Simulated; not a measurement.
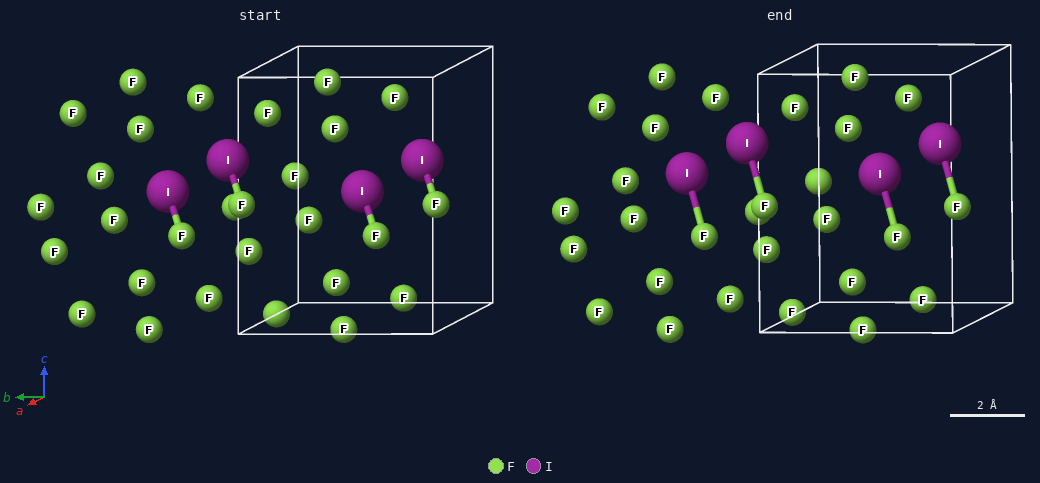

The structure of a crystal of IF7 (set up in P1) before (left) and after (right) a relaxation, at one scale.

The picture is a ball-and-stick view of the cell of the calculation, repeated 2 × 2 × 1 with one cell outlined, seen from a free direction.

Case: 1 of 8 F sites taken by I, cell and atoms relaxed.

Computed with an electronic-structure code, DFT PBE+D3(BJ), scalar-relativistic, plane waves, PAW. Settings: plane-wave cutoff 420 eV; k-point mesh 8 × 4 × 4; occupations gaussian; smearing width 0.02 eV; no spin polarisation; cell and atoms relaxed; force threshold 0.015 eV/Å; at most 60 steps.

Describe what moved and what it gained.

The run was cut off at its time limit before it had confirmed the relaxation, so the last structure need not be the relaxed one. Over 3 geometry steps the energy falls by 395 meV per atom. Largest force component: 19 eV/Å at the start, 1 eV/Å at the end. Pressure: 8.32 GPa at the start and −0.76 GPa at the end. The largest move relative to the cell is that of the I atom, 0.42 Å along [−2 1 3]. By element the largest moves are I 0.42 Å, F 0.26 Å. The drawn cell changes as follows: a unchanged at 3.645 Å, b 5.958 → 5.902 Å (−0.9 %), c 7.233 → 7.282 Å (+0.7 %), α 96.9° → 96.4°, β 90.0° → 89.1°, γ 90.0° → 89.9°; the volume changes by −0.2 %. Some distances before and after: F–I 2.866 → 2.382 Å, F–I 1.567 → 1.930 Å. The space group stays P1 (No. 1).

The PBE+D3(BJ) cell relaxation behind this (8 atoms in its input) was stopped at its time limit after 4 min of wall time on one thread (processor not recorded). The program was a development build.
